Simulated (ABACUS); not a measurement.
# Single-point calculation at one volume of an equation of state of HoTe (part 2 of 2)

The same run, continued: HoTe (Fm-3m, 2 atoms in the cell); Kohn-Sham DFT of a periodic cell, PBE, PseudoDojo NC SR 0.4.1 PBE standard, lanthanides 3+ (f in core), spin-polarised (ABACUS 3.10.1); cutoff 1129.27 eV, 8×8×8 k-mesh, fermi-dirac of 0.05 eV, collinear spins. The structure derives from an entry of the Crystallography Open Database. It belongs to a series of runs on one base structure; here: volume scaled by 1.02.

Geometry of the input (Å; fractional positions):
```
0.0000  3.0652  3.0652
3.0652  0.0000  3.0652
3.0652  3.0652  0.0000
Ho 0.0000  0.0000  0.0000
Te 0.5000  0.5000  0.5000
```

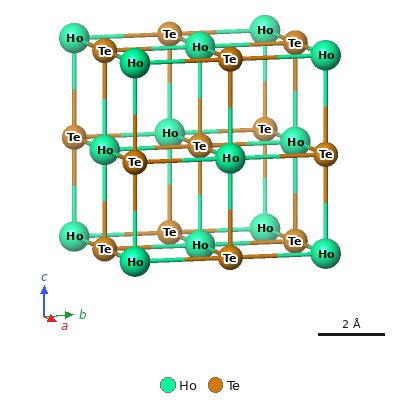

Fig. 1: The input geometry (ball-and-stick view of the cell 4 times as large as that of the calculation, set on its symmetry axes, seen slightly off an axis).

What the program printed, continued
```
----------------------------------------------------------
     Energy           Rydberg                 eV
----------------------------------------------------------
 E_KohnSham     -298.2031352078      -4057.2618002903
 E_Harris       -298.2625609629      -4058.0703291680
 E_Fermi        0.9150595579         12.4500239963
----------------------------------------------------------

 PW ALGORITHM --------------- ION=   1  ELEC=   3--------------------------------
          total magnetism (Bohr mag/cell) = 0.00660561513764
       absolute magnetism (Bohr mag/cell) = 0.0115016333584
                        nelec for spin up = 13.5033028076
                      nelec for spin down = 13.4966971924

 Density error is 0.00154991438604
                          Error Threshold = 3.22406781773e-05
----------------------------------------------------------
     Energy           Rydberg                 eV
----------------------------------------------------------
 E_KohnSham     -298.2034477545      -4057.2660527060
 E_Harris       -298.2635966213      -4058.0844200235
 E_Fermi        0.9143354468         12.4401719600
----------------------------------------------------------

 PW ALGORITHM --------------- ION=   1  ELEC=   4--------------------------------
          total magnetism (Bohr mag/cell) = 0.00534853430917
       absolute magnetism (Bohr mag/cell) = 0.00650754195616
                        nelec for spin up = 13.5026742672
                      nelec for spin down = 13.4973257328

 Density error is 0.00012259609284
                          Error Threshold = 5.740423652e-06
----------------------------------------------------------
     Energy           Rydberg                 eV
----------------------------------------------------------
 E_KohnSham     -298.2036923402      -4057.2693804660
 E_Harris       -298.2188041856      -4057.4749876700
 E_Fermi        0.9136285661         12.4305543546
----------------------------------------------------------

 PW ALGORITHM --------------- ION=   1  ELEC=   5--------------------------------
          total magnetism (Bohr mag/cell) = -0.00290816713923
       absolute magnetism (Bohr mag/cell) = 0.0046519998214
                        nelec for spin up = 13.4985459164
                      nelec for spin down = 13.5014540836

 Density error is 2.75694150071e-05
                          Error Threshold = 4.54059603112e-07
----------------------------------------------------------
     Energy           Rydberg                 eV
----------------------------------------------------------
 E_KohnSham     -298.2037293990      -4057.2698846769
 E_Harris       -298.1986319458      -4057.2005302674
 E_Fermi        0.9142769908         12.4393766258
----------------------------------------------------------

 PW ALGORITHM --------------- ION=   1  ELEC=   6--------------------------------
          total magnetism (Bohr mag/cell) = 0.000170514381806
       absolute magnetism (Bohr mag/cell) = 0.000903200920932
                        nelec for spin up = 13.5000852572
                      nelec for spin down = 13.4999147428

 Density error is 2.97034103811e-06
                          Error Threshold = 1.02108944471e-07
----------------------------------------------------------
     Energy           Rydberg                 eV
----------------------------------------------------------
 E_KohnSham     -298.2037334705      -4057.2699400724
 E_Harris       -298.1927413558      -4057.1203846797
 E_Fermi        0.9146558149         12.4445307920
----------------------------------------------------------

 PW ALGORITHM --------------- ION=   1  ELEC=   7--------------------------------
          total magnetism (Bohr mag/cell) = -2.48603311725e-06
       absolute magnetism (Bohr mag/cell) = 0.000593068721525
                        nelec for spin up = 13.499998757
                      nelec for spin down = 13.500001243

 Density error is 4.64288339519e-07
                          Error Threshold = 1.10012631041e-08
----------------------------------------------------------
     Energy           Rydberg                 eV
----------------------------------------------------------
 E_KohnSham     -298.2037341304      -4057.2699490500
 E_Harris       -298.2009231673      -4057.2317039351
 E_Fermi        0.9146123978         12.4439400714
----------------------------------------------------------

 PW ALGORITHM --------------- ION=   1  ELEC=   8--------------------------------
          total magnetism (Bohr mag/cell) = -0.000149461038971
       absolute magnetism (Bohr mag/cell) = 0.000219272056946
                        nelec for spin up = 13.4999252695
                      nelec for spin down = 13.5000747305

 Density error is 5.35530648888e-08
                          Error Threshold = 1.71958644266e-09
----------------------------------------------------------
     Energy           Rydberg                 eV
----------------------------------------------------------
 E_KohnSham     -298.2037342402      -4057.2699505439
 E_Harris       -298.2044304788      -4057.2794233571
 E_Fermi        0.9146403045         12.4443197619
----------------------------------------------------------

 PW ALGORITHM --------------- ION=   1  ELEC=   9--------------------------------
          total magnetism (Bohr mag/cell) = 2.66950582422e-05
       absolute magnetism (Bohr mag/cell) = 4.26012004508e-05
                        nelec for spin up = 13.5000133475
                      nelec for spin down = 13.4999866525

 Density error is 5.34752333676e-09
                          Error Threshold = 1.98344684773e-10
----------------------------------------------------------
     Energy           Rydberg                 eV
----------------------------------------------------------
 E_KohnSham     -298.2037342595      -4057.2699508064
 E_KS(sigma->0) -298.2032354511      -4057.2631641700
 E_Harris       -298.2039983649      -4057.2735441457
 E_band         -25.6953539008       -349.6032251779
 E_one_elec     -108.2444360522      -1472.7411071062
 E_Hartree      63.9138743527        869.5928724531
 E_xc           -71.5551311725       -973.5575050838
 E_Ewald        -182.3170437707      -2480.5506377967
 E_entropy(-TS) -0.0009976168        -0.0135732727
 E_descf        0.0000000000         0.0000000000
 E_exx          0.0000000000         0.0000000000
 E_Fermi        0.9146555631         12.4445273651
----------------------------------------------------------

 charge density convergence is achieved
 final etot is -4057.2699508 eV
 EFERMI = 12.444527365 eV

 STATE ENERGY(eV) AND OCCUPATIONS    NSPIN == 2
SPIN UP :
 1/8 kpoint (Cartesian) = 0.0000 0.0000 0.0000 (4957 pws)
       1       -38.0850     0.00195312
       2       -25.5775     0.00195312
       3       -25.5775     0.00195312
       4       -25.5508     0.00195312
       5       -25.5508     0.00195312
       6       -25.5508     0.00195312
       7       -12.8788     0.00195312
       8       -12.8788     0.00195312
       9       -12.8788     0.00195312
      10      -0.916207     0.00195312
      11        10.1804     0.00195312
      12        10.1804     0.00195312
      13        12.1979     0.00193914
      14        12.1979     0.00193914
      15        12.1979     0.00193914
      16        12.8237    9.93534e-07
      17        12.8237    9.93534e-07
      18        13.4542    3.31876e-12

 2/8 kpoint (Cartesian) = 0.020390 0.020390 0.020390 (4981 pws)
       1       -38.0846      0.0156250
       2       -25.5777      0.0156250
       3       -25.5777      0.0156250
       4       -25.5507      0.0156250
       5       -25.5506      0.0156250
       6       -25.5506      0.0156250
       7       -12.8954      0.0156250
       8       -12.8791      0.0156250
       9       -12.8791      0.0156250
      10      -0.775798      0.0156250
      11        9.11862      0.0156250
      12        9.67255      0.0156250
      13        9.67255      0.0156250
      14        12.3920      0.0115773
      15        12.4501     0.00737577
      16        12.4501     0.00737577
      17        13.5564    3.43812e-12
      18        13.5564    3.43812e-12

 3/8 kpoint (Cartesian) = 0.040781 0.040781 0.040781 (4939 pws)
       1       -38.0836      0.0156250
       2       -25.5779      0.0156250
       3       -25.5779      0.0156250
       4       -25.5505      0.0156250
       5       -25.5502      0.0156250
       6       -25.5502      0.0156250
       7       -12.9350      0.0156250
       8       -12.8798      0.0156250
       9       -12.8798      0.0156250
      10      -0.404482      0.0156250
      11        7.56419      0.0156250
      12        8.91780      0.0156250
      13        8.91780      0.0156250
      14        12.6264    0.000400516
      15        13.0364    1.13013e-07
      16        13.0364    1.13013e-07
      17        15.0791    2.04236e-25
      18        15.0791    2.04236e-25

 4/8 kpoint (Cartesian) = 0.061171 0.061171 0.061171 (4958 pws)
       1       -38.0826      0.0156250
       2       -25.5782      0.0156250
       3       -25.5782      0.0156250
       4       -25.5504      0.0156250
       5       -25.5499      0.0156250
       6       -25.5499      0.0156250
       7       -12.9740      0.0156250
       8       -12.8805      0.0156250
       9       -12.8805      0.0156250
      10      0.0320587      0.0156250
      11        6.37467      0.0156250
      12        8.40000      0.0156250
      13        8.40000      0.0156250
      14        13.1786    6.57726e-09
      15        13.8507    9.55320e-15
      16        13.8507    9.55320e-15
      17        15.5713    1.08416e-29
      18        16.6130    9.70429e-39

 5/8 kpoint (Cartesian) = 0.081562 0.081562 0.081562 (4940 pws)
       1       -38.0822     0.00781250
       2       -25.5783     0.00781250
       3       -25.5783     0.00781250
       4       -25.5503     0.00781250
       5       -25.5497     0.00781250
       6       -25.5497     0.00781250
       7       -12.9900     0.00781250
       8       -12.8808     0.00781250
       9       -12.8808     0.00781250
      10       0.241862     0.00781250
      11        5.91282     0.00781250
      12        8.22055     0.00781250
      13        8.22055     0.00781250
      14        14.0074    2.07896e-16
      15        14.3740    1.35970e-19
      16        14.3740    1.35970e-19
      17        14.3881    1.02539e-19
      18        18.1313    3.14564e-52

 6/8 kpoint (Cartesian) = 0.0000 0.0000 0.040781 (4949 pws)
       1       -38.0845      0.0117188
       2       -25.5779      0.0117188
       3       -25.5774      0.0117188
       4       -25.5508      0.0117188
       5       -25.5505      0.0117188
       6       -25.5505      0.0117188
       7       -12.8917      0.0117188
       8       -12.8838      0.0117188
       9       -12.8838      0.0117188
      10      -0.737789      0.0117188
      11        8.72216      0.0117188
      12        9.78077      0.0117188
      13        9.78077      0.0117188
      14        11.8480      0.0117187
      15        12.9443    5.34872e-07
      16        12.9867    2.28823e-07
      17        12.9867    2.28823e-07
      18        13.3109    3.49647e-10

[... levels at 10 further k points ...]

------------------------------------------------------------------------------------------
 TOTAL-FORCE (eV/Angstrom)
------------------------------------------------------------------------------------------
                       Ho1         0.0000000000         0.0000000000         0.0000000000
                       Te1         0.0000000000         0.0000000000         0.0000000000
------------------------------------------------------------------------------------------

----------------------------------------------------------------
 TOTAL-STRESS (KBAR)
----------------------------------------------------------------
        -2.3928902992         0.0000000000        -0.0000000000
        -0.0000000000        -2.3928902992         0.0000000000
        -0.0000000000         0.0000000000        -2.3928902992
----------------------------------------------------------------
 TOTAL-PRESSURE: -2.392890 KBAR

 --------------------------------------------
 !FINAL_ETOT_IS -4057.2699508063524263 eV
 --------------------------------------------
```

Standard output
```
ABACUS v3.10.1

               Atomic-orbital Based Ab-initio Computation at UStc

%%%%%%%%%%%%%%%%%%%%%%%%%%%%%%%%%%%%%%%%%%%%%%%%%%%%%%%%%%%%%%%%%%%%%%%%%%%%%%%%%%%%%%%%%%%%%%%%%%%%%%%%%
 Warning: the number of valence electrons in pseudopotential > 6 for Te: [Kr] 4d10 5s2 5p4
 Pseudopotentials with additional electrons can yield (more) accurate outcomes, but may be less efficient.
 If you're confident that your chosen pseudopotential is appropriate, you can safely ignore this warning.
%%%%%%%%%%%%%%%%%%%%%%%%%%%%%%%%%%%%%%%%%%%%%%%%%%%%%%%%%%%%%%%%%%%%%%%%%%%%%%%%%%%%%%%%%%%%%%%%%%%%%%%%%

 UNIFORM GRID DIM        : 48 * 48 * 48
 UNIFORM GRID DIM(BIG)   : 48 * 48 * 48
 ---------------------------------------------------------
 Self-consistent calculations for electrons
 ---------------------------------------------------------
 SPIN    KPOINTS         PROCESSORS  THREADS
 2       58              4           4
 ---------------------------------------------------------
 Use plane wave basis
 ---------------------------------------------------------
 ELEMENT NATOM       XC
 Ho      1
 Te      1
 ---------------------------------------------------------
 Initial plane wave basis and FFT box
 ---------------------------------------------------------
 -------------------------------------------
 SELF-CONSISTENT :
 -------------------------------------------
 START CHARGE      : atomic
 ITER      TMAG       AMAG        ETOT/eV          EDIFF/eV         DRHO     TIME/s
 DA1      2.48e-01   2.48e-01  -4.05716138e+03   0.00000000e+00   3.0468e-02   1.93
 DA2     -3.21e-02   5.00e-02  -4.05726180e+03  -1.00417870e-01   8.7050e-03   0.89
 DA3      6.61e-03   1.15e-02  -4.05726605e+03  -4.25241561e-03   1.5499e-03   0.88
 DA4      5.35e-03   6.51e-03  -4.05726938e+03  -3.32776004e-03   1.2260e-04   1.03
 DA5     -2.91e-03   4.65e-03  -4.05726988e+03  -5.04210875e-04   2.7569e-05   1.02
 DA6      1.71e-04   9.03e-04  -4.05726994e+03  -5.53955503e-05   2.9703e-06   1.04
 DA7     -2.49e-06   5.93e-04  -4.05726995e+03  -8.97763556e-06   4.6429e-07   1.13
 DA8     -1.49e-04   2.19e-04  -4.05726995e+03  -1.49385612e-06   5.3553e-08   1.12
 DA9      2.67e-05   4.26e-05  -4.05726995e+03  -2.62446746e-07   5.3475e-09   1.12
----------------------------------------------------------------
 TOTAL-STRESS (KBAR)
----------------------------------------------------------------
        -2.3928902992         0.0000000000        -0.0000000000
        -0.0000000000        -2.3928902992         0.0000000000
        -0.0000000000         0.0000000000        -2.3928902992
----------------------------------------------------------------
 TOTAL-PRESSURE: -2.392890 KBAR
```
